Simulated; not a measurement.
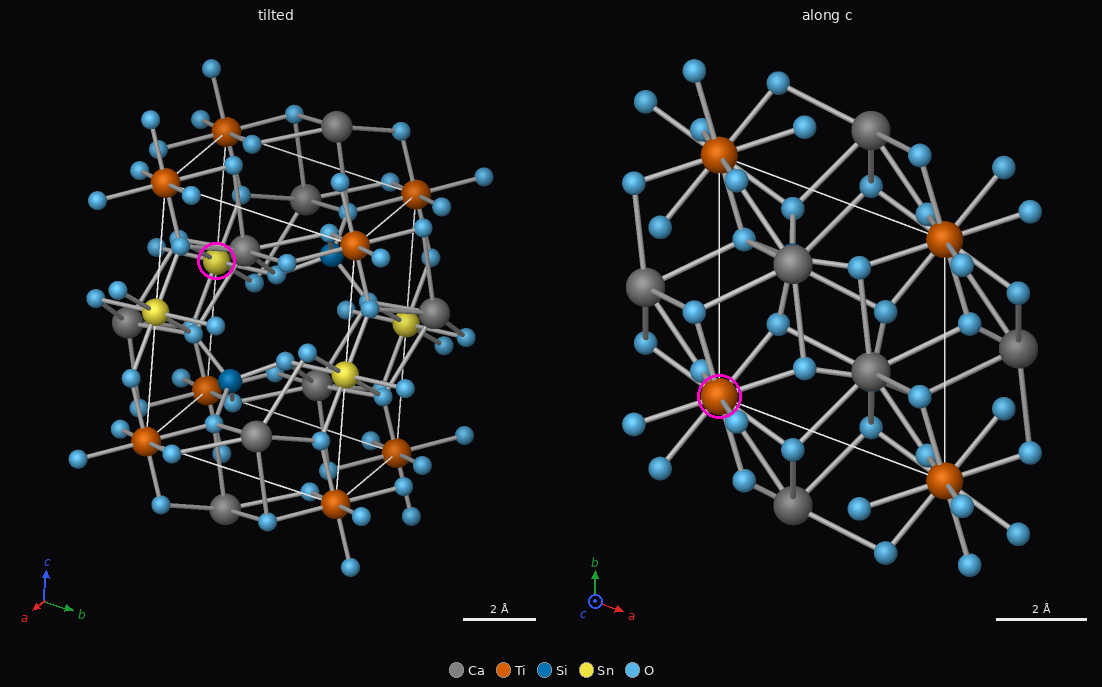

Crystal structure, ball-and-stick style, seen slightly off an axis and along the c axis. The conventional unit cell is outlined; an atom on or near a face, edge or corner is repeated at each equivalent position. Atoms just outside the outline that bond to atoms inside are added.

Cell constants: a = 5.564 Å, b = 5.570 Å, c = 7.223 Å, α = 104.08°, β = 104.23°, γ = 105.66°.

The composition is Ca$_{2}$TiSi$_{2}$SnO$_{10}$.

### Space group?

P-1 (No. 2).

### Identify the circled atom and its coordination.

It is the only tin atom in the cell, bonded to six O in a distorted octahedral arrangement at about 2.0 to 2.1 Å.

### Give the coordination environment of Ti.

Six O in a distorted octahedral arrangement at about 1.9 to 2.1 Å.

### How far does the bonding extend?

The bonds build a three-dimensional framework.

Its origin is a structure listed in the Materials Project. Earlier steps of the study may have refined or changed the cell and positions. A calculation with the program used it as input.

Cost: the run behind this (16 atoms in its input) needed 44 s of wall time on one thread of Intel Xeon Platinum 8488C (Sapphire Rapids). Launch command: `dft run input.yaml --threads 1 --pin off --max-ram 2560MiB --backend cpu --events-out ev --progress --plain --runs-dir out`. The host was shared with other jobs. The program was a development build.
